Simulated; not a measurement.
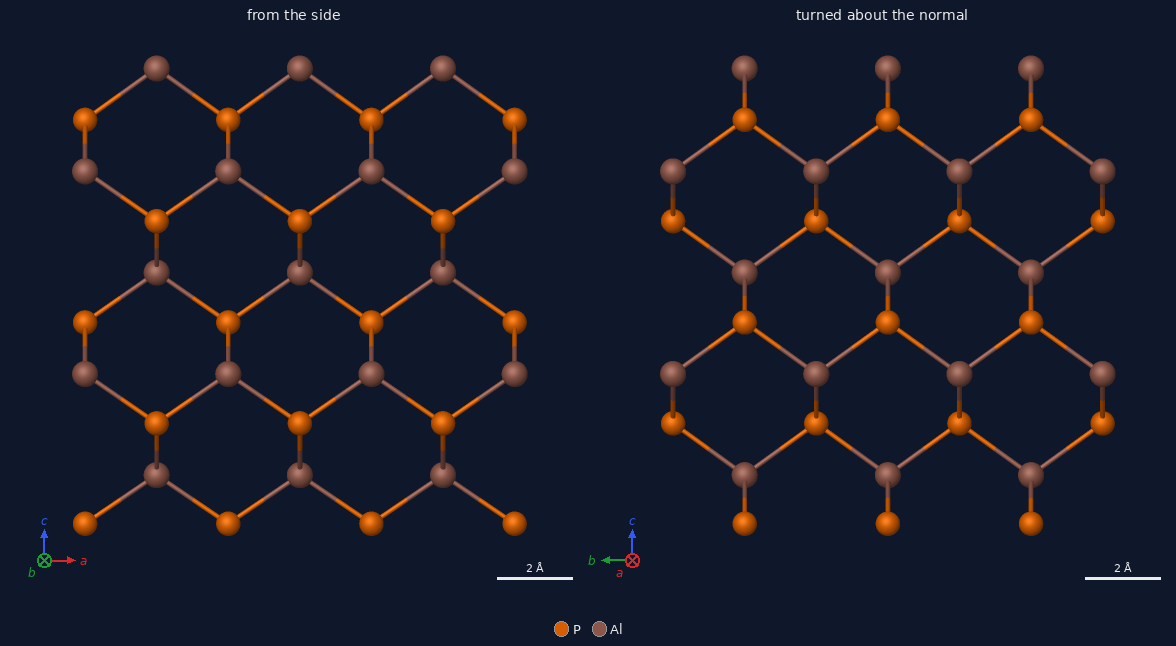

A ball-and-stick picture of a periodic slab, seen from the side and turned about the normal. The surface normal points up in side views; the vacuum is left out. 3×3 cells are drawn in the plane, with atoms at the edges repeated.

The cell holds 5 Al, 5 P. The slab was cut from bulk AlP (F-43m).

Q: Which elements lie outermost on each side?

A: The top face ends in Al, the bottom face in P. The faces differ, so the slab can carry a dipole.

Q: What is its extent along the surface normal?

A: About 12 Å from the lowest to the highest atom.

Q: How are the atomic planes stacked?

A: Ten planes: Al / P / Al / P / Al / P / Al / P / Al / P.

Q: Give the Miller indices of the face.

A: (1 0 0).

Run with an electronic-structure code, DFT PBEsol, scalar-relativistic, plane waves, PAW and these settings: an energy cutoff of 420 eV, a 7×7×1 sampling of the Brillouin zone, Gaussian smearing of 0.05 eV, no spin polarisation.

Q: How large is the work function at the top and at the bottom?

A: 4.86 eV at the top and 6.48 eV at the bottom.

Provenance: a structure based on an entry of the Crystallography Open Database, from which, or from its relaxed cell, a slab was cut. The atoms were relaxed in a fixed cell with DFT PBEsol, scalar-relativistic, plane waves, PAW.

A run of the PBEsol relaxation behind this (10 atoms in its input) took 87 s of wall time on one thread of Arm Neoverse V1, with a peak memory of 0.54 GiB. Command: `dft run input.yaml --threads 1 --pin off --max-ram 2560MiB --backend cpu --events-out ev --progress --plain --runs-dir out`. The host was shared, and the program was a development build.
